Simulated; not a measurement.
# Geometry relaxation, with input and output: Sr₂RuH₆ (part 1 of 2)

System: Sr₂RuH₆ (9 atoms in the cell).
Method: DFT PBE, scalar-relativistic, plane waves, PAW, no spin polarisation.

The structure derives from an entry of the Crystallography Open Database. It belongs to a series of runs on one base structure; here: structure reported for this formula (Fm-3m, No. 225).

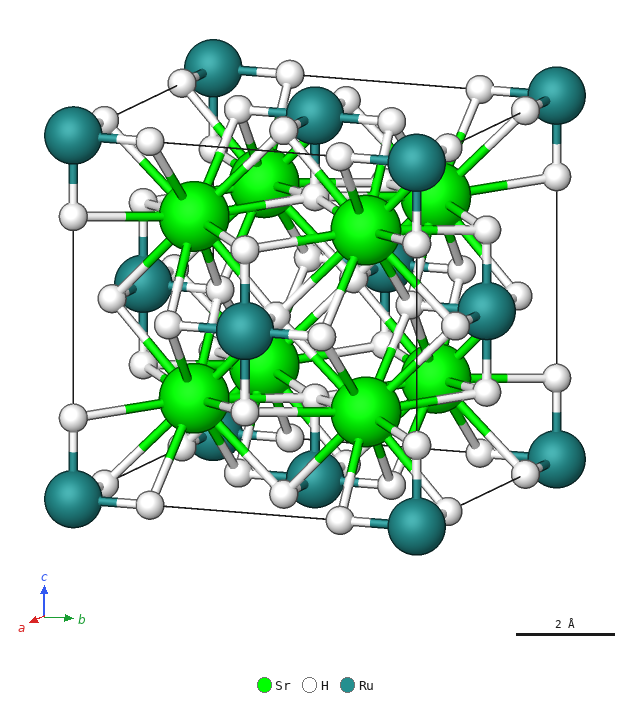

**Figure 1.** The structure as given in the input (ball-and-stick view of the cell 4 times as large as that of the calculation, set on its symmetry axes, seen slightly off an axis). An atom can appear more than once, as a periodic image.

Summary:

| quantity | value |
| --- | --- |
| outcome | converged |
| space group (tolerance 0.01 Å) | Fm-3m (225) |
| electrons treated | 42 |
| free energy | −13067.6516 eV |
| Fermi energy | 7.654 eV |
| gap on the k-point mesh | 2.19 eV |
| pressure | −0.01 GPa |
| final volume | 110.89 Å³ |
| largest force (length of the vector) at the end | 0.002 eV/Å |
| final cell | a = 5.393 Å, b = 5.393 Å, c = 5.393 Å, α = 60.00°, β = 60.00°, γ = 60.00° |
| hardware | 1 thread of Arm Neoverse V1, 24 GiB of memory available, shared host |
| wall time | 24 s |
| peak memory | 0.39 GiB |

The input:
```yaml
crystal:
  lattice:
    - [0.0, 3.8, 3.8]
    - [3.8, 0.0, 3.8]
    - [3.8, 3.8, 0.0]
  atoms:
    - { symbol: Sr, position: [0.25, 0.25, 0.25] }
    - { symbol: Sr, position: [0.75, 0.75, 0.75] }
    - { symbol: H, position: [0.777, 0.223, 0.223] }
    - { symbol: H, position: [0.223, 0.777, 0.223] }
    - { symbol: H, position: [0.223, 0.777, 0.777] }
    - { symbol: H, position: [0.777, 0.223, 0.777] }
    - { symbol: H, position: [0.223, 0.223, 0.777] }
    - { symbol: H, position: [0.777, 0.777, 0.223] }
    - { symbol: Ru, position: [0.0, 0.0, 0.0] }
basis:
  ecutwfc: 420
kpoints:
  mp_grid: { grid: [6, 6, 6] }
hamiltonian:
  xc: pbe
scf:
  occupations: { method: gaussian, width: 0.02 }
output:
  forces: true
  stress: true
  eigenvalues: true
  write_density: true
  write_potential: true
  elf: true
  volumetric_format: npy
relax:
  adjacent_minimum: "off"
  f_tol: 0.01
  max_steps: 80
  cell: { stress_tol: 0.05 }
```

Run as:
```bash
dft run input.yaml --threads 1 --pin off --max-ram 2560MiB --backend cpu --events-out ev --progress --plain --runs-dir out
```

The program's output:
```
Engine: dft, aarch64-unknown-linux-gnu
Pseudopotentials: kind: paw
Pseudopotential: Sr, paw, valence charge 10, recommended cutoff 420 eV (normal), Sr.paw
Pseudopotential: H, paw, valence charge 1, recommended cutoff 420 eV (normal), H.paw
Pseudopotential: Ru, paw, valence charge 16, recommended cutoff 420 eV (normal), Ru.paw
Functional definition: PBE
  parameter kappa = 0.804
  parameter beta = 0.06672455060314922
  exchange = pbe_x(kappa = kappa, mu = beta*pi^2/3)
  correlation = pbe_c(beta = beta)
Crystal: 9 atoms, lattice volume = 109.744 Å³
Basis set: ecut = 420 eV, 2109 PW (Γ), exchange–correlation on 72×72×72 points (8 copies of the dense FFT grid, shifted against one another)
Bands: 30, of which v1, the nominal top of the filled ones, is band 21 counted from 1 (20 counted from 0)
Symmetry: 48 space group operations
Space group: Fm-3m (ITA 225), of the structure as read, at distance tolerance 4.8e-5 Å
k-points: 16 of 216
Non-local potential: Sr, projectors of the file, l = 0: 3, l = 1: 2, l = 2: 2
Non-local potential: H, projectors of the file, l = 0: 2, l = 1: 1
Non-local potential: Ru, projectors of the file, l = 0: 3, l = 1: 2, l = 2: 2, l = 3: 1
PAW form: soft (Blöchl's): semilocal exchange-correlation on the pseudo side does not see the compensation charge
PAW one-centre angular grid: Sr, 110 points (default); XC on 64 Gauss nodes
PAW one-centre angular grid: H, 110 points (default); XC on 64 Gauss nodes
PAW one-centre angular grid: Ru, 590 points (default); XC on 64 Gauss nodes
Initial density: superposition of atomic densities (neutral atoms: chi_scale 0, normalization atom), corrected by the library's trained network
Initial wavefunctions: pseudopotential atomic-orbital guess
Functional: x = pbe(κ = 0.804, μ = 0.2195149727645171), c = pbe(β = 0.06672455060314922)
SCF iter   1: F=—  HF=-13067.616112 eV  |F-HF|=—  |Δ(HF+E_count)|=         —  Δρ=7.16e-4  dr2=3.29e-4  ethr=1.77e-3  ⟨swp⟩=8.8  Hψ=2846  notcnv=0
preconditioner: auto → none  [insulator: Δε(μ)=2.240 eV  Ē_g=13.015 eV  σ=0.020 eV  W_gap=1.00  n_scr=14 (ndim 8)  ℏωp=19.4 eV  f_vac=0.020  D(μ)=0.00/eV (n_scr^D=0)  ε∞_Penn≈3.2]
SCF iter   2: F=—  HF=-13067.621119 eV  |F-HF|=—  |Δ(HF+E_count)|=   5.01e-3  Δρ=1.50e-3  dr2=5.45e-3  ethr=7.84e-7  ⟨swp⟩=3.0  Hψ=1328  notcnv=0  defer=33
SCF iter   3: F=—  HF=-13067.620435 eV  |F-HF|=—  |Δ(HF+E_count)|=   6.84e-4  Δρ=6.06e-4  dr2=7.86e-4  ethr=7.84e-7  ⟨swp⟩=2.0  Hψ=778  notcnv=0  defer=33
SCF iter   4: F=—  HF=-13067.620500 eV  |F-HF|=—  |Δ(HF+E_count)|=   6.50e-5  Δρ=1.80e-4  dr2=4.07e-5  ethr=7.84e-7  ⟨swp⟩=2.0  Hψ=571  notcnv=0  defer=33
SCF iter   5: F=—  HF=-13067.620503 eV  |F-HF|=—  |Δ(HF+E_count)|=   2.41e-6  Δρ=5.06e-5  dr2=6.02e-6  ethr=9.69e-8  ⟨swp⟩=2.0  Hψ=566  notcnv=0  defer=33
SCF iter   6: F=—  HF=-13067.620503 eV  |F-HF|=—  |Δ(HF+E_count)|=   1.47e-7  Δρ=2.64e-5  dr2=1.88e-6  ethr=1.43e-8  ⟨swp⟩=1.1  Hψ=428  notcnv=0  defer=33
SCF iter   7: F=—  HF=-13067.620502 eV  |F-HF|=—  |Δ(HF+E_count)|=   2.41e-7  Δρ=1.23e-5  dr2=3.84e-7  ethr=4.49e-9  ⟨swp⟩=1.7  Hψ=457  notcnv=0  defer=33
SCF iter   8: F=-13067.620502 eV  HF=-13067.620502 eV  |F-HF|=6.24e-8  |Δ(HF+E_count)|=   5.04e-8  Δρ=5.23e-6  dr2=6.92e-8  ethr=2.38e-10  ⟨swp⟩=13.4  Hψ=3476  notcnv=0
SCF 1 converged in 8 iterations: F = -13067.620502 eV  dr2 = 6.92e-8
  greatest PAW one-centre occupation: 0.998 electrons in one spin orbital (limit 2), on the Ru atom at site 8 (counted from 0), in its partial waves of l = 0
relax step   1: F+E_penalty+E_count = -13067.62050230 eV  Δ(F+E_penalty+E_count) = +0.000e0 eV  max|allowed force component| = 3.483e-1 eV/Å  Δτ_max = 0.0000 Å  P = +1.996 GPa  Ω = 109.744 Å³  (8 SCF iters, dr2 threshold 1.00e-7 eV, accepted)
Crystal: 9 atoms, lattice volume = 111.513 Å³
Basis set: ecut = 420 eV, 2133 PW (Γ), exchange–correlation on 72×72×72 points (8 copies of the dense FFT grid, shifted against one another)
Initial density: handed on by an earlier stage of this run
Initial wavefunctions: those handed on with the density
iter 1 solved again at ethr=4.27e-5 eV; its pass at ethr=3.10e-3 eV (dr2=1.80e-2 eV) is discarded
SCF iter   1: F=—  HF=-13067.652446 eV  |F-HF|=—  |Δ(HF+E_count)|=         —  Δρ=3.36e-3  dr2=1.72e-2  ethr=4.27e-5  ⟨swp⟩=2.7  Hψ=2683  notcnv=0
preconditioner: auto → none  [insulator: Δε(μ)=2.136 eV  Ē_g=12.911 eV  σ=0.020 eV  W_gap=1.00  n_scr=14 (ndim 8)  ℏωp=19.3 eV  f_vac=0.020  D(μ)=0.00/eV (n_scr^D=0)  ε∞_Penn≈3.2]
SCF iter   2: F=—  HF=-13067.652900 eV  |F-HF|=—  |Δ(HF+E_count)|=   4.54e-4  Δρ=3.89e-3  dr2=2.87e-2  ethr=4.10e-5  ⟨swp⟩=3.1  Hψ=891  notcnv=0
SCF iter   3: F=—  HF=-13067.649099 eV  |F-HF|=—  |Δ(HF+E_count)|=   3.80e-3  Δρ=1.62e-3  dr2=4.45e-3  ethr=4.10e-5  ⟨swp⟩=3.0  Hψ=828  notcnv=0
SCF iter   4: F=—  HF=-13067.648466 eV  |F-HF|=—  |Δ(HF+E_count)|=   6.33e-4  Δρ=5.75e-4  dr2=3.43e-4  ethr=1.06e-5  ⟨swp⟩=1.2  Hψ=485  notcnv=0
SCF iter   5: F=—  HF=-13067.648428 eV  |F-HF|=—  |Δ(HF+E_count)|=   3.86e-5  Δρ=9.95e-5  dr2=1.07e-5  ethr=8.16e-7  ⟨swp⟩=1.8  Hψ=511  notcnv=0
SCF iter   6: F=-13067.648428 eV  HF=-13067.648428 eV  |F-HF|=2.89e-8  |Δ(HF+E_count)|=   3.17e-7  Δρ=1.02e-5  dr2=2.96e-8  ethr=2.14e-9  ⟨swp⟩=10.8  Hψ=3949  notcnv=0
SCF 2 converged in 6 iterations: F = -13067.648428 eV  dr2 = 2.96e-8
relax step   2: F+E_penalty+E_count = -13067.64842812 eV  Δ(F+E_penalty+E_count) = -2.793e-2 eV  max|allowed force component| = 7.003e-2 eV/Å  Δτ_max = 0.0271 Å  P = -0.598 GPa  Ω = 111.513 Å³  energy of the carried Pulay correction = -1.219e-3 eV  (6 SCF iters, dr2 threshold 9.00e-7 eV, accepted)
Crystal: 9 atoms, lattice volume = 110.418 Å³
iter 1 solved again at ethr=7.21e-6 eV; its pass at ethr=3.10e-3 eV (dr2=3.03e-3 eV) is discarded
SCF iter   1: F=—  HF=-13067.651331 eV  |F-HF|=—  |Δ(HF+E_count)|=         —  Δρ=1.38e-3  dr2=2.97e-3  ethr=7.21e-6  ⟨swp⟩=2.0  Hψ=2538  notcnv=0
preconditioner: auto → none  [insulator: Δε(μ)=2.180 eV  Ē_g=12.956 eV  σ=0.020 eV  W_gap=1.00  n_scr=14 (ndim 8)  ℏωp=19.4 eV  f_vac=0.014  D(μ)=0.00/eV (n_scr^D=0)  ε∞_Penn≈3.2]
SCF iter   2: F=—  HF=-13067.652379 eV  |F-HF|=—  |Δ(HF+E_count)|=   1.05e-3  Δρ=2.14e-3  dr2=9.88e-3  ethr=7.07e-6  ⟨swp⟩=2.6  Hψ=967  notcnv=0  recentre
SCF iter   3: F=—  HF=-13067.650893 eV  |F-HF|=—  |Δ(HF+E_count)|=   1.49e-3  Δρ=4.87e-4  dr2=2.61e-4  ethr=7.07e-6  ⟨swp⟩=2.3  Hψ=763  notcnv=0
SCF iter   4: F=—  HF=-13067.650849 eV  |F-HF|=—  |Δ(HF+E_count)|=   4.40e-5  Δρ=4.25e-5  dr2=1.02e-6  ethr=6.22e-7  ⟨swp⟩=2.0  Hψ=610  notcnv=0
SCF iter   5: F=-13067.650849 eV  HF=-13067.650849 eV  |F-HF|=5.66e-8  |Δ(HF+E_count)|=   5.39e-7  Δρ=9.35e-6  dr2=6.57e-8  ethr=2.13e-9  ⟨swp⟩=12.9  Hψ=4118  notcnv=0
SCF 3 converged in 5 iterations: F = -13067.650849 eV  dr2 = 6.57e-8
relax step   3: F+E_penalty+E_count = -13067.65084921 eV  Δ(F+E_penalty+E_count) = -2.421e-3 eV  max|allowed force component| = 1.351e-2 eV/Å  Δτ_max = 0.0002 Å  P = +0.128 GPa  Ω = 110.418 Å³  energy of the carried Pulay correction = -4.669e-4 eV  (5 SCF iters, dr2 threshold 8.95e-7 eV, accepted)
Crystal: 9 atoms, lattice volume = 110.890 Å³
iter 1 solved again at ethr=4.58e-6 eV; its pass at ethr=3.10e-3 eV (dr2=1.92e-3 eV) is discarded
SCF iter   1: F=—  HF=-13067.651107 eV  |F-HF|=—  |Δ(HF+E_count)|=         —  Δρ=9.60e-4  dr2=1.96e-3  ethr=4.58e-6  ⟨swp⟩=2.4  Hψ=2360  notcnv=0  defer=1
preconditioner: auto → none  [insulator: Δε(μ)=2.205 eV  Ē_g=12.954 eV  σ=0.020 eV  W_gap=1.00  n_scr=14 (ndim 8)  ℏωp=19.3 eV  f_vac=0.018  D(μ)=0.00/eV (n_scr^D=0)  ε∞_Penn≈3.2]
SCF iter   2: F=—  HF=-13067.651934 eV  |F-HF|=—  |Δ(HF+E_count)|=   8.27e-4  Δρ=1.85e-3  dr2=7.32e-3  ethr=4.58e-6  ⟨swp⟩=2.8  Hψ=976  notcnv=0  defer=1  recentre
SCF iter   3: F=—  HF=-13067.650817 eV  |F-HF|=—  |Δ(HF+E_count)|=   1.12e-3  Δρ=2.44e-4  dr2=4.65e-5  ethr=4.58e-6  ⟨swp⟩=2.2  Hψ=759  notcnv=0  defer=3
SCF iter   4: F=—  HF=-13067.650814 eV  |F-HF|=—  |Δ(HF+E_count)|=   2.45e-6  Δρ=2.48e-5  dr2=3.91e-7  ethr=1.11e-7  ⟨swp⟩=2.2  Hψ=641  notcnv=0  defer=3
SCF iter   5: F=—  HF=-13067.650806 eV  |F-HF|=—  |Δ(HF+E_count)|=   8.20e-6  Δρ=4.04e-6  dr2=1.11e-8  ethr=9.82e-11  ⟨swp⟩=12.9  Hψ=3830  notcnv=0
SCF iter   6: F=-13067.650806 eV  HF=-13067.650806 eV  |F-HF|=3.47e-10  |Δ(HF+E_count)|=   7.07e-9  Δρ=1.06e-6  dr2=1.11e-9  ethr=2.65e-11  ⟨swp⟩=6.0  Hψ=2740  notcnv=0
SCF 4 converged in 6 iterations: F = -13067.650806 eV  dr2 = 1.11e-9
relax step   4: F+E_penalty+E_count = -13067.65080605 eV  Δ(F+E_penalty+E_count) = +4.316e-5 eV  max|allowed force component| = 2.409e-3 eV/Å  Δτ_max = 0.0035 Å  P = -0.015 GPa  Ω = 110.890 Å³  energy of the carried Pulay correction = -7.923e-4 eV  (6 SCF iters, dr2 threshold 4.13e-8 eV, accepted)
Basis set: ecut = 420 eV, 2109 PW (Γ), exchange–correlation on 80×80×80 points (8 copies of the dense FFT grid, shifted against one another)
Initial wavefunctions: pseudopotential atomic-orbital guess (no wavefunctions were taken with the density)
iter 1 solved again at ethr=5.96e-6 eV; its pass at ethr=3.10e-3 eV (dr2=2.50e-3 eV) is discarded
SCF iter   1: F=—  HF=-13067.651393 eV  |F-HF|=—  |Δ(HF+E_count)|=         —  Δρ=9.41e-5  dr2=3.01e-7  ethr=5.96e-6  ⟨swp⟩=3.0  Hψ=4000  notcnv=0
eigensolver tolerance schedule: the retry pair's looser diagonalisation over-reported the residual by 8318.51 of it (diagonalisation noise at an unbounded share of the residual, at the tolerance the schedule requests for it); recorded, not acted on — ethr = c·dr2/N_el stays at c = 1.0e-1
preconditioner: auto → none  [insulator: Δε(μ)=2.192 eV  Ē_g=12.950 eV  σ=0.020 eV  W_gap=1.00  n_scr=14 (ndim 8)  ℏωp=19.3 eV  f_vac=0.016  D(μ)=0.00/eV (n_scr^D=0)  ε∞_Penn≈3.2]
SCF iter   2: F=—  HF=-13067.651529 eV  |F-HF|=—  |Δ(HF+E_count)|=   1.36e-4  Δρ=4.78e-5  dr2=2.33e-7  ethr=7.17e-10  ⟨swp⟩=4.2  Hψ=1247  notcnv=0
SCF iter   3: F=—  HF=-13067.651567 eV  |F-HF|=—  |Δ(HF+E_count)|=   3.78e-5  Δρ=2.88e-5  dr2=9.41e-7  ethr=5.54e-10  ⟨swp⟩=2.1  Hψ=818  notcnv=0  recentre
SCF iter   4: F=—  HF=-13067.651575 eV  |F-HF|=—  |Δ(HF+E_count)|=   7.71e-6  Δρ=5.39e-6  dr2=5.23e-9  ethr=5.54e-10  ⟨swp⟩=2.0  Hψ=618  notcnv=0
SCF iter   5: F=—  HF=-13067.651575 eV  |F-HF|=—  |Δ(HF+E_count)|=   5.27e-7  Δρ=7.11e-7  dr2=2.68e-10  ethr=1.25e-11  ⟨swp⟩=2.1  Hψ=639  notcnv=0
SCF iter   6: F=-13067.651575 eV  HF=-13067.651575 eV  |F-HF|=2.91e-11  |Δ(HF+E_count)|=   4.43e-9  Δρ=2.59e-7  dr2=6.84e-11  ethr=1.00e-12  ⟨swp⟩=7.4  Hψ=2285  notcnv=0
SCF 5 converged in 6 iterations: F = -13067.651575 eV  dr2 = 6.84e-11
relax step   5: F+E_penalty+E_count = -13067.65157539 eV  Δ(F+E_penalty+E_count) = -7.693e-4 eV  max|allowed force component| = 2.406e-3 eV/Å  Δτ_max = 0.0000 Å  P = -0.011 GPa  Ω = 110.890 Å³  stress off target by 1.09e-2 GPa  SCF on the basis re-selected at this cell (its energy is not comparable with the rows above)  (6 SCF iters)
```

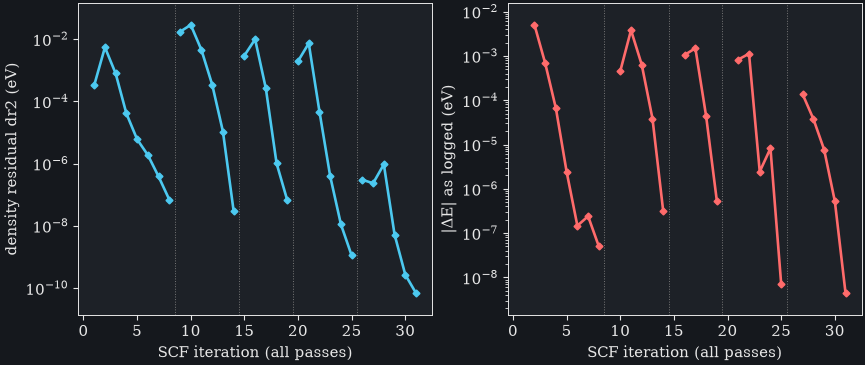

**Figure 2.** Convergence of the self-consistent field: density residual dr2 and size of the energy change against the SCF iteration. The dotted lines part the SCF passes of the relaxation: geometry steps, rejected trials and re-solves on a re-selected basis. The 5 passes take 5 to 8 iterations each, 31 in all.

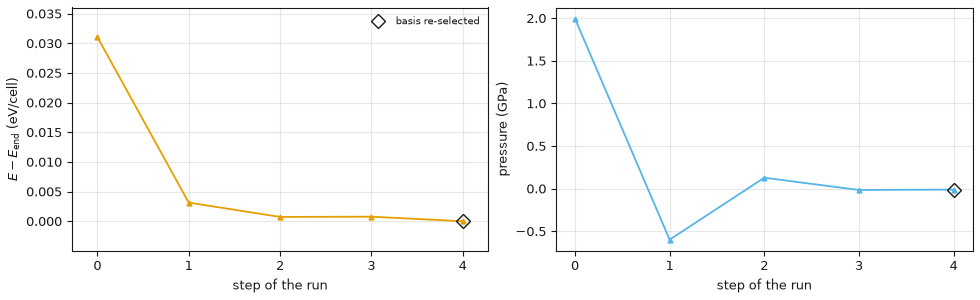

**Figure 3.** Progress of the relaxation, step by step (the first geometry is step 0 here and step 1 in the log).

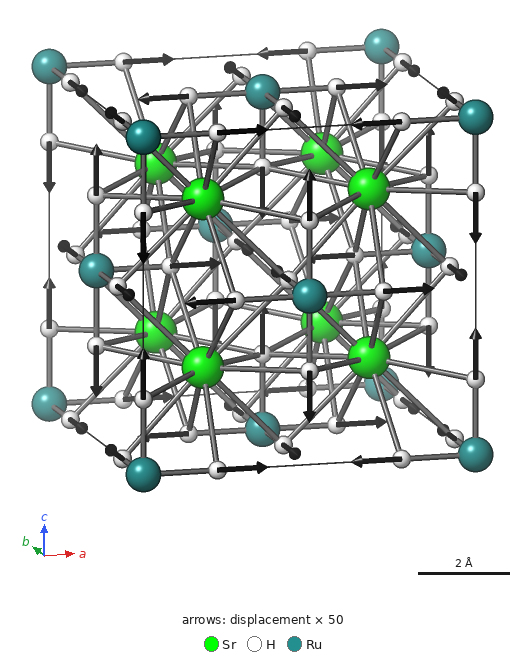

**Figure 4.** The starting structure with the displacements (without the part carried along by the change of the cell) as black arrows, magnified 50 times (ball-and-stick view of the cell 4 times as large as that of the calculation, set on its symmetry axes, seen slightly off an axis). Over 3 geometry steps the energy falls by 30.3 meV per cell of the calculation. The largest force component goes from 0.35 to 0.0024 eV/Å. The pressure goes from 2.00 to −0.01 GPa. The largest moves relative to the cell, 0.023 Å, are those of H3, H4, H5, H6, H7 and H8. Sr and Ru stay in place. Cell: a = b = c 7.600 → 7.626 Å (+0.3 %). Volume +1.0 %. Among the contacts that change: H3–Ru9 1.695 → 1.724 Å, Sr1–H3 2.695 → 2.702 Å. The space group stays Fm-3m (No. 225). A last SCF at the same geometry on a re-selected plane-wave basis shifts the energy by −0.8 meV per cell of the calculation. (Atoms are counted from 1 in the order of the input.)
